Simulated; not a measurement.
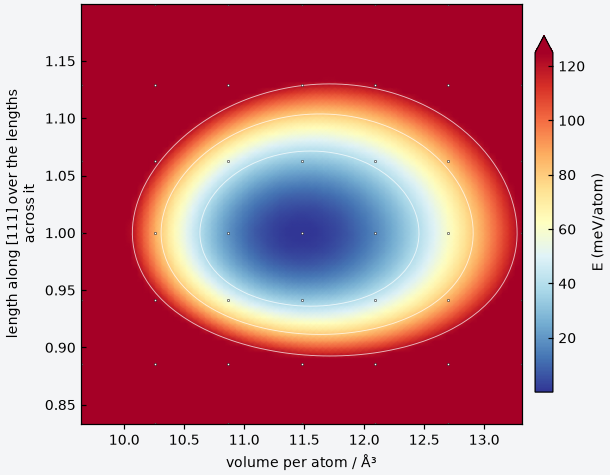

AlGa₃N₄ (P-43m, No. 215; 8 atoms in the cell). The energy is mapped over volume and the cell's shape. The first coordinate is: volume per atom; the second: length along [111] over the lengths across it, relative to the cubic cell. Nothing is relaxed (fractional coordinates fixed). The scan uses a 7 × 7 grid. Points are written as (first, second). All energies are given in meV/atom relative to the lowest grid point. All numbers below come from an electronic-structure code, DFT PBE, scalar-relativistic, plane waves, PAW. Settings: cutoff 520 eV, k-mesh 8×8×8, gaussian smearing 0.05 eV, no spin polarisation.

Drawn: a smooth colour map with a few white contour lines, dots at the grid points, one colour for all values above the top of the scale. Between grid points the surface is interpolated.

Where is the minimum, and how stiff is the well along each coordinate?

Answer. The interpolated minimum is at volume per atom ≈ 11.48 Å³, the second coordinate ≈ 1.000. The curvatures there are about 0.77 eV/(Å³)² and 141 eV, with a cross term of about 0 eV/Å³ (per cell of 8 atoms). Round the minimum the two coordinates are nearly uncoupled.

PAW datasets: the set soft_1.

Cost: the run behind this (8 atoms in its input) needed 26 min (wall time) on 2 threads of Arm Neoverse N1. Launch command: `dft run input.yaml --threads 2 --pin off --max-ram 4096MiB --backend cpu --events-out ev --progress --plain --runs-dir out`. The host was shared, so the time is rough. The program was a development build.
